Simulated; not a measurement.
GaP

The calculation's input:

```
crystal:
  lattice:
    - [3.9539354932, 0.0, 0.0]
    - [-1.9769677466, 3.4242085821, 0.0]
    - [0.0, 0.0, 6.1379417312]
  atoms:
    - { symbol: Ga, position: [0.66666667, 0.33333333, 0.4842640175] }
    - { symbol: Ga, position: [0.33333333, 0.66666667, -0.0157359825] }
    - { symbol: P, position: [0.66666667, 0.33333333, 0.8897359825] }
    - { symbol: P, position: [0.33333333, 0.66666667, 0.3897359825] }
basis:
  ecutwfc: 420
kpoints:
  mp_grid: { grid: [9, 9, 4] }
hamiltonian:
  xc: pbe
scf:
  occupations: { method: gaussian, width: 0.02 }
output:
  forces: true
  stress: true
  eigenvalues: true
  populations: true
  write_density: true
  write_potential: true
  elf: true
  volumetric_format: npy
```

Run with:

```sh
dft run input.yaml --threads 1 --pin off --max-ram 1331MiB --backend cpu --events-out ev --progress --plain --runs-dir out
```

Below, planes, directions and counts refer to the conventional cell (a = 3.95 Å, b = 3.95 Å, c = 6.14 Å, α = 90.00°, β = 90.00°, γ = 120.00°).

Space group P6₃mc; a structure from a database of computed crystals, not necessarily the ambient phase; changed on purpose from its base cell (strained, and its atoms moved where the space group lets them); not relaxed (largest force 1.0 eV/Å).

Method: DFT PBE, scalar-relativistic, plane waves, PAW.

> What can the converged valence pseudo-density and electron localisation function tell about the bonding?

Ga–P (2.49 Å): ρ is about 0.48 e/Å³ halfway, with its minimum of 0.4 e/Å³ about 1.1 Å from Ga; the ELF peaks at about 0.95 in the valence shell of P, 0.8 Å from its nucleus, and is about 0.75 at the midpoint.

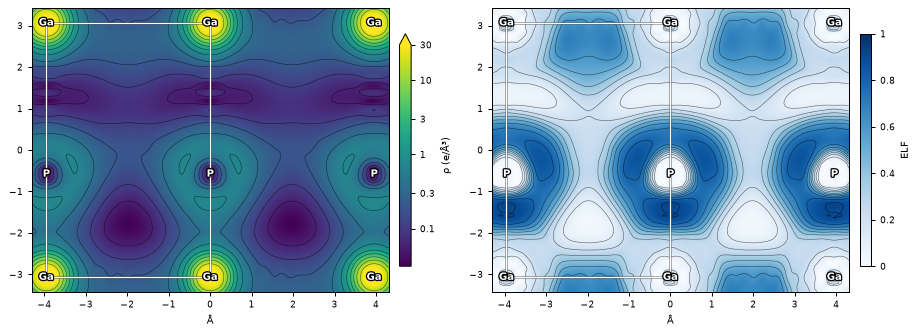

Computed valence pseudo-density and electron localisation function on the (100) plane of the conventional cell, in this order. 

In a PAW calculation such maps are meaningful between the atoms, not at the nuclei.

Cost: the PBE single point behind this (4 atoms in its input) took 3 s of wall time on one thread (processor not recorded). The program was a development build.
